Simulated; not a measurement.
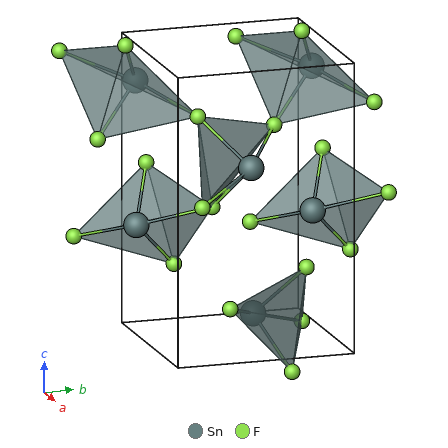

System: SnF₂, space group P2_12_12_1 (No. 19). The picture shows the conventional cell.

Input of the run:
```
crystal:
  lattice:
    - [5.2794913705, 0.0, 0.0]
    - [0.0, 5.2942916669, 0.0]
    - [0.0, 0.0, 8.5831643959]
  atoms:
    - { symbol: Sn, position: [0.7537673421, 0.5042030242, 0.1249777388] }
    - { symbol: Sn, position: [0.7462326579, 0.4957969758, 0.6249777388] }
    - { symbol: Sn, position: [0.2537673421, 0.9957969758, 0.8750222612] }
    - { symbol: Sn, position: [0.2462326579, 0.0042030242, 0.3750222612] }
    - { symbol: F, position: [0.0131119956, 0.6425664229, 0.9568988068] }
    - { symbol: F, position: [0.4868880044, 0.3574335771, 0.4568988068] }
    - { symbol: F, position: [0.5131119956, 0.8574335771, 0.0431011932] }
    - { symbol: F, position: [0.9868880044, 0.1425664229, 0.5431011932] }
    - { symbol: F, position: [0.893641006, 0.7619240737, 0.2932700971] }
    - { symbol: F, position: [0.606358994, 0.2380759263, 0.7932700971] }
    - { symbol: F, position: [0.393641006, 0.7380759263, 0.7067299029] }
    - { symbol: F, position: [0.106358994, 0.2619240737, 0.2067299029] }
basis:
  ecutwfc: 420
kpoints:
  mp_grid: { grid: [6, 4, 4] }
hamiltonian:
  xc: pbe
scf:
  occupations: { method: fixed }
output:
  eigenvalues: true
phonons:
  method: dfpt
  dielectric: true
  rigid_motions: translations
```

Launched with:
```bash
dft run input.yaml --threads 1 --pin off --max-ram 2560MiB --backend cpu --events-out ev --progress --plain --runs-dir out
```

Computed with an electronic-structure code: harmonic phonon frequencies at the zone centre with atoms at rest in the given cell, without the long-range term of polar modes, the three translations left out, imaginary frequencies are negative; plane waves with PAW datasets, Γ-centred k mesh. Level: PBE, no spin polarisation.

wave cutoff 420 eV; k mesh 6×4×4; occupations fixed; pressure 0 GPa; phonon method linear response.

Describe the result: the zone-centre optical phonon frequencies (the three acoustic modes are left out).

No frequency is imaginary, so the structure is stable to these displacements (zone-boundary modes weren't tested here). The highest mode lies at 414.1 cm⁻¹ (without the field of polar modes).

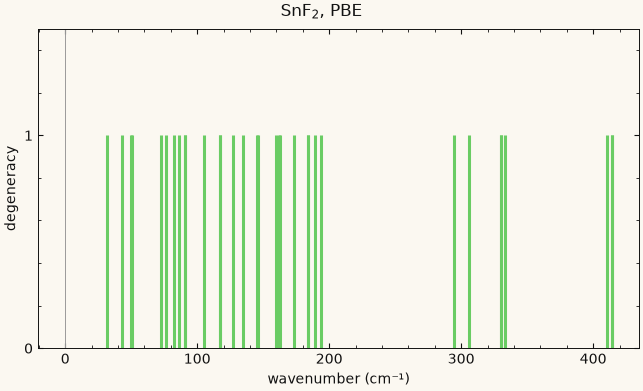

The PBE phonon run behind this took 24 min of wall time on one thread of Intel Xeon 6975P-C (Granite Rapids), with a peak memory of 2.3 GiB. The host was shared, so the time is rough. The program was a development build.
